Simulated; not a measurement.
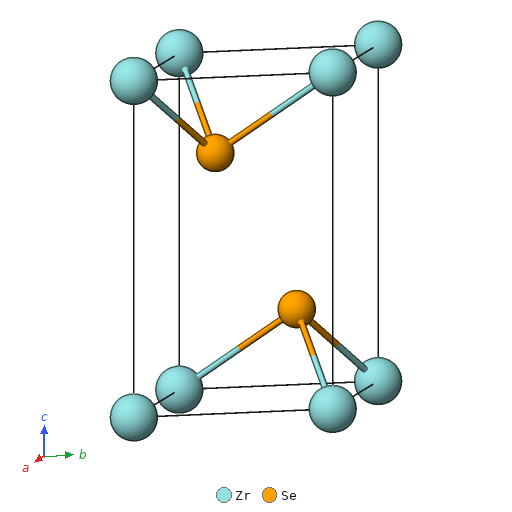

System: ZrSe₂, space group P-3m1 (No. 164). The picture shows the conventional cell.

Starting cell:
```
CELL_PARAMETERS angstrom
3.79800 0.00000 0.00000
-1.89900 3.28916 0.00000
0.00000 0.00000 6.19200
ATOMIC_POSITIONS crystal
Zr 0.00000 0.00000 0.00000
Se 0.66667 0.33333 0.75000
Se 0.33333 0.66667 0.25000
```

How it was computed, with an electronic-structure code: plane-wave DFT, no spin polarisation; energies at scaled volumes of the given cell, shape and fractions fixed, counted from the fit's minimum, third-order Birch-Murnaghan fit. Level: rPW86-PBE with rVV10.

- k mesh: 8×8×5
- occupations: Fermi–Dirac
- smearing width: 0.05 eV
- potentials: built-in PAW
- wave cutoff: 420 eV
- density cutoff: 2100 eV

What does the calculation give for the energy and pressure against volume? The volume takes the values 24.24, 24.75, 25.27, 25.78, 26.30, 26.82, 27.33 Å³/atom.

A third-order Birch–Murnaghan fit gives V0 = 26.80 Å³/atom, B0 = 75.4 GPa and B′ = 4.1. The energy is 68.63 meV/atom at volume 24.24 Å³/atom and 2.35 meV/atom at 27.33 Å³/atom; the lowest computed point is at volume 26.82 Å³/atom (0.00 meV/atom). The pressure falls from 9.32 GPa at volume 24.24 Å³/atom to −1.40 GPa at 27.33 Å³/atom, and changes sign near 26.81 Å³/atom.

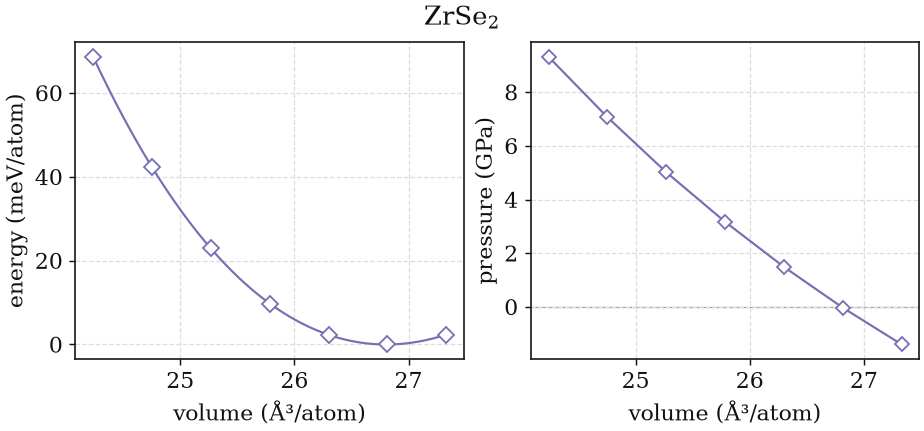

Limits of the calculation: the functional was run on potentials made for another functional; shape and atomic fractions are frozen while scaling, which makes layered, chain and framework solids too stiff.

The run behind this (3 atoms in its input) took 25 s of wall time on 2 threads of Arm Neoverse V1. The host was shared with other jobs. The program was a development build.
